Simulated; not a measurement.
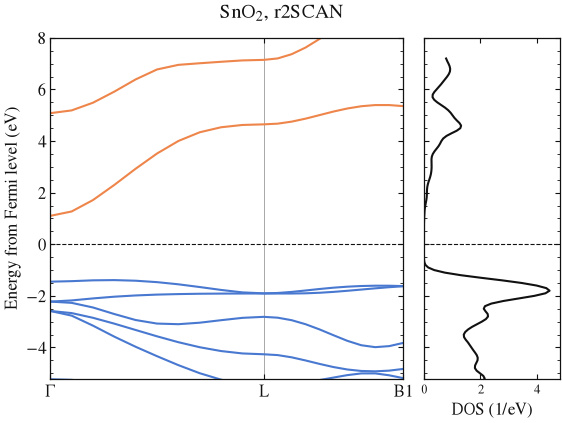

What does this figure show?

Band structure and density of states of SnO2, space group R-3m (No. 166), 3 atoms in the primitive cell (a = 3.234 Å, c = 14.402 Å (hexagonal axes)). r2SCAN, all-electron LAPW, no spin polarisation, no spin-orbit coupling, 10×10×10 k mesh, Fermi-Dirac smearing of 0.05 eV. Energies are counted from the Fermi level. The DOS curve is built from the levels of the k mesh with Gaussians 0.55 eV wide, which also blur the band edges; ripples of that width can come from the mesh.

The material is gapped. The gap along this path is 2.49 eV and indirect, from the valence-band top between Γ and L to the conduction-band bottom at Γ; the smallest direct gap is 2.55 eV, at Γ. At Γ the top valence band lies only 0.06 eV lower. The top valence band spans 0.5 eV and the lowest conduction band 4.3 eV. The direct gaps are 2.55 eV at Γ, 6.98 eV at B1 and 6.55 eV at L. Within the window shown, the tallest peak of the filled states lies 0.5 eV under the valence-band top, at about 4.5 states per eV and cell.

LDA, GGA and most meta-GGA functionals understate gaps. The cell is at −7 GPa in this functional. The usual form of SnO2 is rutile. In reduced coordinates of the cell that was run, L is (0.5, 0, 0) and B1 is (0.5, 0.192, −0.192).

Run time: the r2SCAN band structure behind this (3 atoms in its input) took 38 s of wall time on 2 threads of Intel Xeon at 2.7 GHz. Command: `dft run input.yaml --threads 2 --pin off --max-ram 6144MiB --backend cpu --events-out ev --progress --plain --runs-dir out`. The host was shared, so the time is rough. The program was a development build.
